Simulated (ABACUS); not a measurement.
## GaSb: 7 runs along one coordinate

System: GaSb (2 atoms in the cell).
Method: Kohn-Sham DFT of a periodic cell, PBE, PseudoDojo NC SR 0.4.1 PBE standard, no spin polarisation (ABACUS 3.10.1).

The 7 runs differ only in the geometry, by an even scaling of the cell at fixed fractional positions. The structure derives from an entry of the Crystallography Open Database.

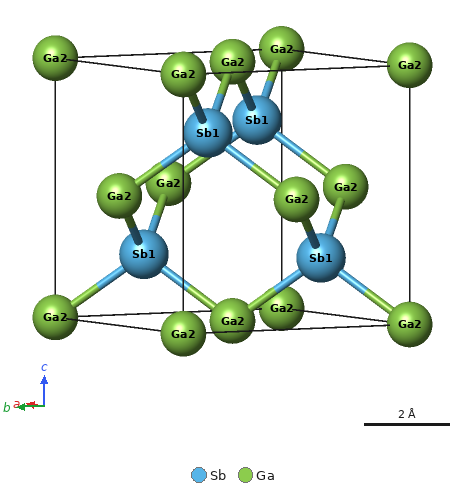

Figure 1. The structure of run 4 (ball-and-stick view of the cell 4 times as large as that of the calculation, set on its symmetry axes, seen at an oblique angle; atoms are numbered from 1 in the order of the input).

**Input file of run 4**
```
INPUT_PARAMETERS
suffix              GaSb
calculation         scf
basis_type          lcao
pseudo_dir          ./
orbital_dir         ./
symmetry            1
dft_functional      pbe
ecutwfc             100
pseudo_rcut         10
nspin               1
nbands              18
ks_solver           genelpa
smearing_method     fd
smearing_sigma      0.00367493
scf_thr             1e-07
scf_nmax            100
mixing_type         broyden
mixing_beta         0.7
cal_force           1
cal_stress          1
out_mul             1
```

**File STRU of run 4**
```
ATOMIC_SPECIES
Sb 121.7600 Sb.upf
Ga 69.7230 Ga.upf

NUMERICAL_ORBITAL
Sb_confined-atom_8au_2s2p2d.orb
Ga_confined-atom_8au_2s2p2d.orb

LATTICE_CONSTANT
1.8897261246

LATTICE_VECTORS
0.0000000000 3.0590000000 3.0590000000
3.0590000000 0.0000000000 3.0590000000
3.0590000000 3.0590000000 0.0000000000

ATOMIC_POSITIONS
Direct

Sb
0.0
1
0.7500000000 0.7500000000 0.7500000000 1 1 1

Ga
0.0
1
0.0000000000 0.0000000000 0.0000000000 1 1 1
```

**File KPT of run 4**
```
K_POINTS
0
Gamma
8 8 8 0 0 0
```

Command:
```bash
OMP_NUM_THREADS=1 mpirun -np 4 abacus > log
```

Run 6 differs from it as follows:
```diff
-0.0000000000 3.0590000000 3.0590000000
-3.0590000000 0.0000000000 3.0590000000
-3.0590000000 3.0590000000 0.0000000000
+0.0000000000 3.0992546163 3.0992546163
+3.0992546163 0.0000000000 3.0992546163
+3.0992546163 3.0992546163 0.0000000000
```

**Results, with one run withheld**

| run | volume per atom (Å³) | free energy per atom, from the lowest run given (meV) | pressure (GPa) | gap on the mesh (eV) |
| --- | --- | --- | --- | --- |
| 1 | 26.907 | 77.83 | 7.75 | 0.58 |
| 2 | 27.480 | 53.05 | 6.14 | 0.47 |
| 3 | 28.052 | 33.77 | 4.69 | 0.31 |
| 4 | 28.625 | 19.36 | 3.42 | 0.16 |
| 5 | 29.197 | 9.17 | 2.29 | 0.00 |
| 6 | 29.770 | ? | ? | ? |
| 7 | 30.342 | 0.00 | 0.33 | 0.00 |

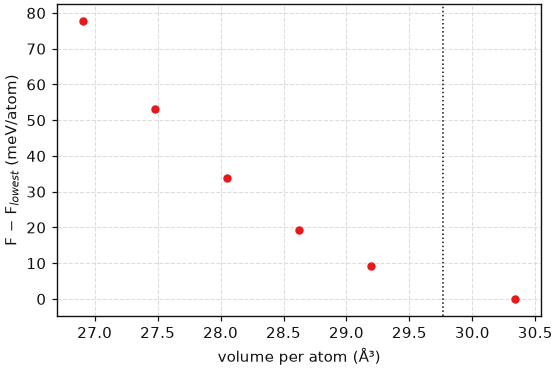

Figure 2. Free energy per atom of the runs given; the dotted line marks run 6.

What should run 6 give?

A cubic polynomial in V^(−2/3) (the Birch–Murnaghan form), fitted to the 6 runs given, misses them by at most 0.04 meV per atom. With x = V^(−2/3) − 0.10744 Å⁻², it reads F = 24.565 + 9674.9 x + 9.6904e+05 x² + 5.3482e+06 x³ (meV per atom). At run 6 it gives 2.89 meV per atom, and the run itself gives 2.86. The slope of the fit gives a pressure −dF/dV of 1.27 GPa there, and the run prints 1.26 GPa. The fit has no minimum inside this range. The gap on the mesh lies between 0.00 eV (run 5) and 0.58 eV (run 1); run 6 has 0.00 eV. These are gaps of this functional on this mesh, which can miss the band edges; they aren't the measured gap.

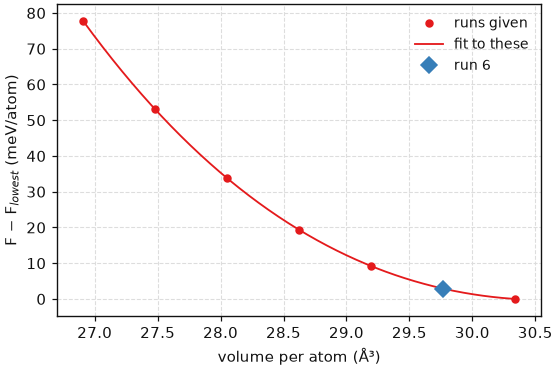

Figure 3. The fit and the withheld run.

**Some lines of the output (run 6)**
```
[...]
 E_Fermi        0.5606599996         7.6281706347
 E_Fermi        0.5705753842         7.7630763642
 E_Fermi        0.5744448304         7.8157228806
 E_Fermi        0.5763339252         7.8414253330
 E_Fermi        0.5765864977         7.8448617589
 E_Fermi        0.5767444553         7.8470108814
 E_Fermi        0.5767548488         7.8471522935
 E_Fermi        0.5767552108         7.8471572186
 E_KS(sigma->0) -334.8664980945      -4556.0924433910
 E_Fermi        0.5767553895         7.8471596495
 final etot is -4556.0926965 eV
 EFERMI = 7.8471596495 eV
 TOTAL-PRESSURE: 12.637369 KBAR
 !FINAL_ETOT_IS -4556.0926965134258353 eV
```

Notes: Points of doubt noted for this run: home made orbitals.

Wall-clock times with 2 atoms in the input: PBE equation of state (6 runs), 5.8 to 6.8 s each; PBE single point, 7 s. They ran on 4 MPI ranks of Intel Xeon at 2.8 GHz (Skylake/Cascade Lake). Each time covers all that its run computed. The hosts were shared with other jobs, which can slow a run.
